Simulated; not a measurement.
System: MoSi2, space group I4/mmm, 3 atoms in the primitive cell. The cell is scaled at fixed shape and fractional positions; at the middle volume, a = 3.200 Å, c = 7.861 Å (tetragonal axes). Method: PBEsol, all-electron LAPW, no spin polarisation, no spin-orbit coupling, 12×12×12 k mesh, Fermi-Dirac smearing of 0.05 eV.

It is a metal. At 13.42 Å³/atom some levels near the Fermi level are Γ single above at +0.41 eV, P single above at +0.21 eV and N single below at −0.53 eV (named by k point, degeneracy and side).

Q: How does each level move against the Fermi level from 12.61 Å³/atom to 14.22 Å³/atom?

A: Γ single above goes from +0.44 to +0.39 eV, P single above goes from +0.38 to +0.07 eV and N single below goes from −0.61 to −0.46 eV.

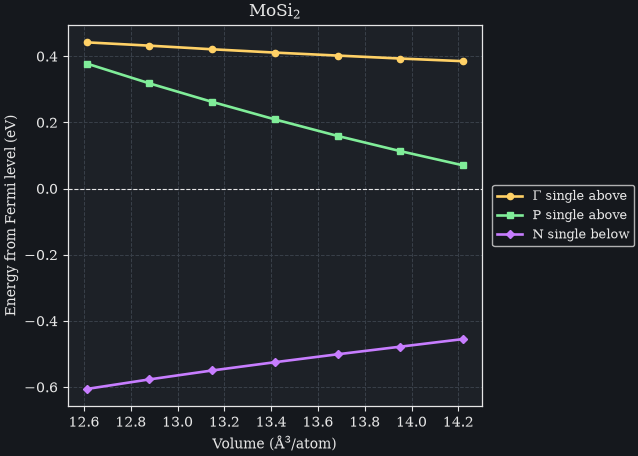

Levels at named k points against volume, from the Fermi level of each run. Each is named by its point, its degeneracy (spin aside) and its side of the Fermi level at the middle volume, where it is the nearest level on that side.

```csv
volume,Γ single above (eV),P single above (eV),N single below (eV)
12.61 Å³/atom,0.44,0.38,−0.61
12.88 Å³/atom,0.43,0.32,−0.58
13.15 Å³/atom,0.42,0.26,−0.55
13.42 Å³/atom,0.41,0.21,−0.53
13.68 Å³/atom,0.40,0.16,−0.50
13.95 Å³/atom,0.39,0.11,−0.48
14.22 Å³/atom,0.39,0.07,−0.46
```

The Fermi level is that of this mesh and smearing. The pressure runs from 12 to −13 GPa along the series.

Run times: 7 timed runs behind this (PBEsol single point; inputs of 3 atoms) needed 14 to 16 s of wall time each (median 14 s), on 2 threads of Intel Xeon Platinum 8488C (Sapphire Rapids). Launch command: `dft run input.yaml --threads 2 --pin off --max-ram 6144MiB --backend cpu --events-out ev --progress --plain --runs-dir out`. The hosts were shared with other jobs. The program was a development build.
